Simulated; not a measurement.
# Single-point calculation of InP

InP (P6₃mc, 4 atoms in the cell), computed with DFT, PBE, plane waves, PAW, no spin polarisation.

The structure derives from a Materials Project entry. Some settings of this run were made unusual or wrong on purpose. Figures and captions count atoms from 1; the log counts them from 0 in places.

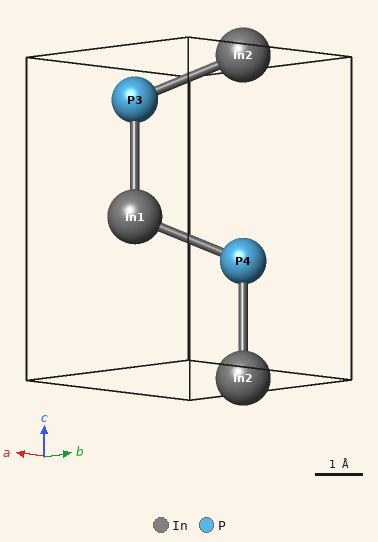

The input geometry (ball-and-stick view of the cell of the calculation, seen at an oblique angle; atoms are numbered from 1 in the order of the input).

### Input file
```yaml
crystal:
  lattice:
    - [4.016993223, 0.0, 0.0]
    - [-2.0084966115, 3.4788181779, 0.0]
    - [0.0, 0.0, 7.0783031132]
  atoms:
    - { symbol: In, position: [0.6666666667, 0.3333333333, 0.5063908444] }
    - { symbol: In, position: [0.3333333333, 0.6666666667, 0.0063908444] }
    - { symbol: P, position: [0.6666666667, 0.3333333333, 0.8686101556] }
    - { symbol: P, position: [0.3333333333, 0.6666666667, 0.3686101556] }
basis:
  ecutwfc: 420
  ecutrho_ratio: 2
kpoints:
  mp_grid: { grid: [12, 12, 6] }
hamiltonian:
  xc: pbe
scf:
  occupations: { method: gaussian, width: 0.02 }
  max_iter: 50
output:
  forces: true
  eigenvalues: true
  stress: true
```

Run as:
```bash
dft run input.yaml --threads 1 --pin off --max-ram 2560MiB --backend cpu --events-out ev --progress --plain --runs-dir out
```

### Log
```
Warning: basis.ecutrho_ratio = 2 (ecutrho = 840 eV) is below the records' recommended 1680 eV
settings of this run that can trade accuracy for cost: basis.ecutrho_ratio < 4. Do not mix this run's numbers with those of runs without the same settings; the input reference describes each key
Engine: dft, x86_64-unknown-linux-gnu
Pseudopotentials: kind: paw
Pseudopotential: In, paw, valence charge 13, recommended cutoff 420 eV (normal), In.paw
Pseudopotential: P, paw, valence charge 5, recommended cutoff 420 eV (normal), P.paw
Functional definition: PBE
  parameter kappa = 0.804
  parameter beta = 0.06672455060314922
  exchange = pbe_x(kappa = kappa, mu = beta*pi^2/3)
  correlation = pbe_c(beta = beta)
Crystal: 4 atoms, lattice volume = 98.915 Å³
Basis set: ecut = 420 eV, 1955 PW (Γ), exchange–correlation on 48×48×80 points (8 copies of the dense FFT grid, shifted against one another)
Bands: 22, of which v1, the nominal top of the filled ones, is band 18 counted from 1 (17 counted from 0)
Symmetry: 12 space group operations
Space group: P63mc (ITA 186), of the structure as read, at distance tolerance 4.6e-5 Å
k-points: 76 of 864 (time reversal used)
Non-local potential: In, projectors of the file, l = 0: 2, l = 1: 2, l = 2: 2, l = 3: 2
Non-local potential: P, projectors of the file, l = 0: 2, l = 1: 2, l = 2: 2
PAW form: soft (Blöchl's): semilocal exchange-correlation on the pseudo side does not see the compensation charge
PAW one-centre angular grid: In, 590 points (default); XC on 64 Gauss nodes
PAW one-centre angular grid: P, 110 points (default); XC on 64 Gauss nodes
Initial density: superposition of atomic densities (neutral atoms: chi_scale 0, normalization atom), corrected by the library's trained network
Initial wavefunctions: pseudopotential atomic-orbital guess
Functional: x = pbe(κ = 0.804, μ = 0.2195149727645171), c = pbe(β = 0.06672455060314922)
SCF iter   1: F=—  HF=-12707.813324 eV  |F-HF|=—  |Δ(HF+E_count)|=         —  Δρ=1.85e-3  dr2=6.57e-3  ethr=1.77e-3  ⟨swp⟩=7.8  Hψ=9611  notcnv=0
preconditioner: auto → Resta (q_TF=auto, 2.305 Å⁻¹)  ε∞=3.8  [insulator: Δε(μ)=0.436 eV  Ē_g=13.334 eV  σ=0.020 eV  W_gap=1.00  n_scr=22 (ndim 8)  ℏωp=22.4 eV  f_vac=0.020  D(μ)=0.00/eV (n_scr^D=0)  ε∞_Penn≈3.8]
SCF iter   2: F=—  HF=-12707.807393 eV  |F-HF|=—  |Δ(HF+E_count)|=   5.93e-3  Δρ=9.24e-4  dr2=1.07e-3  ethr=1.82e-5  ⟨swp⟩=2.6  Hψ=4076  notcnv=0
SCF iter   3: F=—  HF=-12707.807282 eV  |F-HF|=—  |Δ(HF+E_count)|=   1.11e-4  Δρ=3.08e-4  dr2=1.61e-4  ethr=2.98e-6  ⟨swp⟩=3.0  Hψ=3150  notcnv=0
SCF iter   4: F=—  HF=-12707.807337 eV  |F-HF|=—  |Δ(HF+E_count)|=   5.51e-5  Δρ=1.38e-4  dr2=2.12e-5  ethr=4.46e-7  ⟨swp⟩=2.0  Hψ=2145  notcnv=0
SCF iter   5: F=—  HF=-12707.807357 eV  |F-HF|=—  |Δ(HF+E_count)|=   2.07e-5  Δρ=2.44e-5  dr2=6.14e-7  ethr=5.88e-8  ⟨swp⟩=3.0  Hψ=3553  notcnv=0
SCF iter   6: F=-12707.807358 eV  HF=-12707.807358 eV  |F-HF|=4.23e-8  |Δ(HF+E_count)|=   6.30e-7  Δρ=4.70e-6  dr2=2.43e-8  ethr=2.78e-10  ⟨swp⟩=7.4  Hψ=8342  notcnv=0
SCF 1 converged in 6 iterations: F = -12707.807358 eV  dr2 = 2.43e-8
  greatest PAW one-centre occupation: 0.981 electrons in one spin orbital (limit 2), on the In atom at site 1 (counted from 0), in its partial waves of l = 2
SCF converged after 6 iterations
Free energy (F): -12707.807358 eV
Harris-Foulkes:  -12707.807358 eV  (|F-HF|=4.23e-8)
Internal energy: -12707.807358 eV  (E = F + TS)
E sigma→0 (E₀):  -12707.807358 eV
Fermi energy:    7.667905 eV
--- Per-component energies (eV) ---
  E_band       = -97.486058
  E_kinetic    = 628.524636
  E_local      = -2776.272589  (includes V_loc(G=0)·N_el)
  E_nonlocal   = 803.178770
  E_hartree    = 1096.203066
  E_xc         = -553.770114
  E_vxc        = -320.514422  (∫ρ·V_xc dr)
  E_paw        = -9450.535965  (= ΣΔE_a)
  E_vpaw       = -624.815772  (= ΣTr[D̂ρ^β])
  E_aug_tail   = 0.000794  (compensation charges beyond the density's cutoff)
  E_ewald      = -2455.135956
  E_smearing   = -0.000000  (= −TS)
  E_closure    = -0.000000  (closes the sum)
  Σ components = -12707.807358   (vs F -12707.807358, Δ=0.00e0)
--- Forces (eV/Å), atoms counted from 1 ---
  atom   1  In     0.00000000    -0.00000000     0.00047015
  atom   2  In     0.00000000     0.00000000     0.00047015
  atom   3  P     -0.00000000    -0.00000000    -0.00045126
  atom   4  P      0.00000000     0.00000000    -0.00045126
  max |Σ_I F_I| component: 3.78e-5 eV/Å
--- Stress (GPa, compression-positive) ---
        6.741927       0.000000       0.000000
        0.000000       6.741927       0.000000
        0.000000       0.000000       0.030786
  P = ⅓ Tr σ = 4.5049 GPa (45.049 kbar)
--- Band table (eV; the first three rows and the last of 76) ---
  k-point 0: bands = ["-7.0957", "-7.0056", "-7.0015", "-7.0015", "-6.9811", "-6.9811", "-6.8599", "-6.8599", "-6.8333", "-6.8333", "-4.4103", "-2.8769", "1.1917", "6.5312", "6.5312", "6.7887", "7.4403", "7.4403", "7.8949", "9.2662", "11.1917", "11.5457"]
  k-point 1: bands = ["-7.0899", "-7.0119", "-7.0003", "-7.0003", "-6.9826", "-6.9826", "-6.8579", "-6.8579", "-6.8349", "-6.8349", "-4.3386", "-3.0384", "1.4927", "5.8694", "6.5822", "6.5822", "7.3661", "7.3661", "8.7253", "9.3163", "11.1374", "11.6193"]
  k-point 2: bands = ["-7.0739", "-7.0290", "-6.9969", "-6.9969", "-6.9867", "-6.9867", "-6.8527", "-6.8527", "-6.8394", "-6.8394", "-4.1293", "-3.4058", "2.2740", "4.5789", "6.7273", "6.7273", "7.1760", "7.1760", "9.4549", "9.5302", "11.3188", "11.8255"]
  k-point 75: bands = ["-7.1660", "-7.1660", "-6.9481", "-6.9481", "-6.9222", "-6.9222", "-6.8510", "-6.8510", "-6.8462", "-6.8462", "-1.9996", "-1.9996", "1.5945", "1.5945", "3.9562", "3.9562", "5.4985", "5.4985", "9.4917", "9.4917", "11.4870", "11.4870"]
settings of this run that can trade accuracy for cost: basis.ecutrho_ratio < 4. Do not mix this run's numbers with those of runs without the same settings; the input reference describes each key
```

### Outcome

```csv
quantity,value
outcome,converged
space group (tolerance 0.01 Å),P6₃mc (186)
electrons treated,36
free energy,−12707.8074 eV
Fermi energy,7.668 eV
gap on the k-point mesh,0.45 eV
pressure,4.50 GPa
largest force (length of the vector),under 0.001 eV/Å
hardware,"1 thread of Intel Xeon @ 2.50GHz (Skylake/Cascade Lake), 64 GiB of memory available, shared host"
wall time,12 s
peak memory,0.44 GiB
```

### Remarks

The input was spoiled on purpose: a density cutoff below the usual four times the waves' (`basis.ecutrho_ratio`). It hardly changed the energy here: the run converged to that of the sound run within 1 meV per atom. The program warns: the cutoff is below the recommended one.
